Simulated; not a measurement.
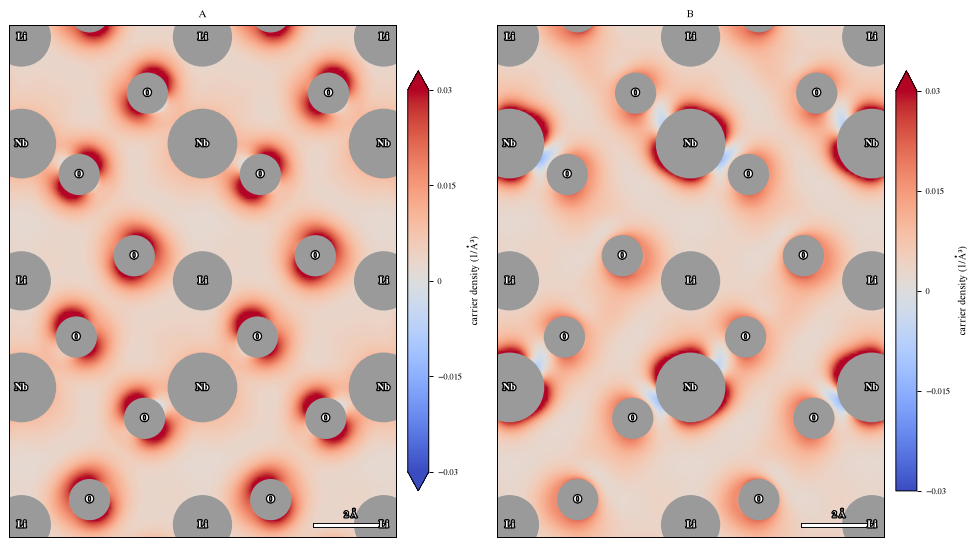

LiNbO3, doped once with holes and once with electrons (0.25 e in the calculation's cell of 10 atoms, uniform background, atoms fixed). Each panel shows the carrier's density (positive where it sits) on the (010) plane of the conventional cell; grey discs cover the cores. Cores are masked to 0.8 Å (Li), 1.0 Å (Nb) and 0.6 Å (O).

Space group R3c.

Computed with an electronic-structure code, DFT r2SCAN, scalar-relativistic, plane waves, PAW.

> Which panel shows the hole and which the electron?

A is the hole: outside the cores it is densest at the edge of the masked core of O; it divides as O about 85 %, Nb about 10 % and Li little. B is the electron: outside the cores it is densest at the edge of the masked core of Nb; it divides as O about 65 %, Nb about 35 % and Li little. Shares are sums over atomic cells sized by the Bader volumes, which fill under 10 % (Li), 15 % (Nb) and 75 % (O) of the cell, so only an excess over these marks a preference; they are shares of the net change, screening included, and the band-edge orbitals themselves can be more concentrated.

Cost: 3 timed runs behind this (inputs of 10 atoms) took 46 to 48 s of wall time each, on 2 threads of AMD EPYC 7R43 (Zen 3). Launch command: `dft run input.yaml --threads 2 --pin off --max-ram 4096MiB --backend cpu --events-out ev --progress --plain --runs-dir out`. The hosts were shared, and the program was a development build.
